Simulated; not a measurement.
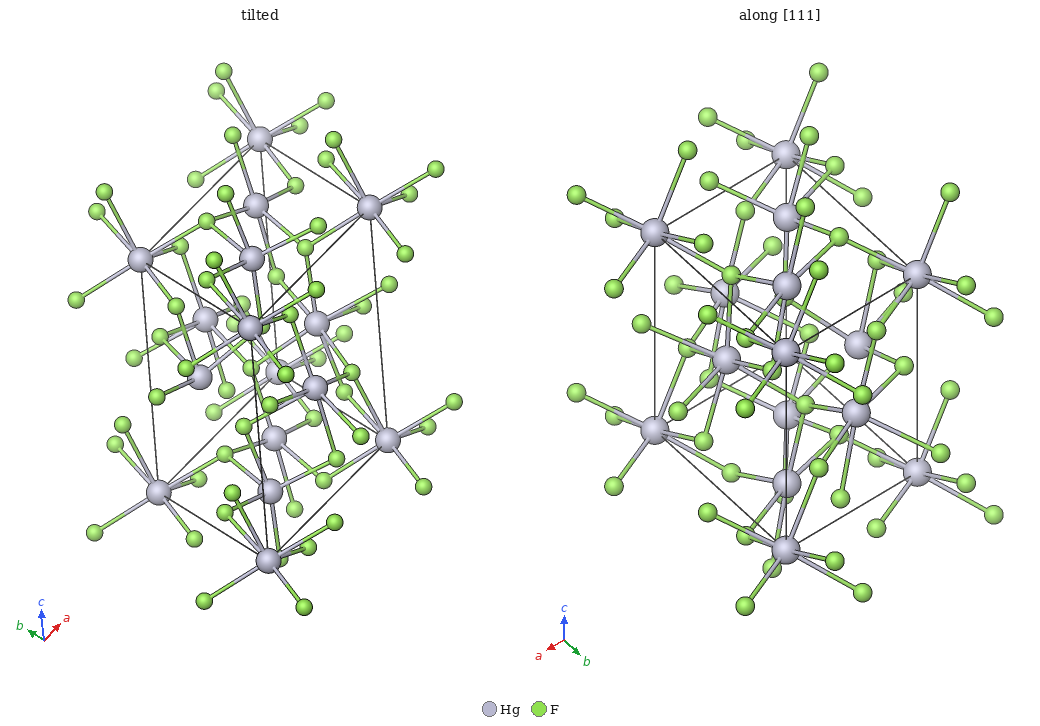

The structure above is drawn in ball-and-stick style and viewed slightly off an axis and along [111]. Thin lines show the unit cell, with boundary atoms drawn in all their periodic places. A few atoms beyond the faces are included. Cell: a = 6.808 Å, b = 6.808 Å, c = 6.808 Å, α = 80.41°, β = 70.53°, γ = 60.00°.

It has the composition HgF2. The cell has no symmetry but its translations (space group P1). One cell contains 6 Hg, 12 F, 18 atoms in all.

The initial geometry was a structure as deposited in the Crystallography Open Database. The cell is a frame of a molecular-dynamics run on it. A calculation with the program used it as input.

At this level of theory the cell isn't at rest (forces up to 0.9 eV/Å), so its distances can differ from those at equilibrium, the more so the softer the solid.
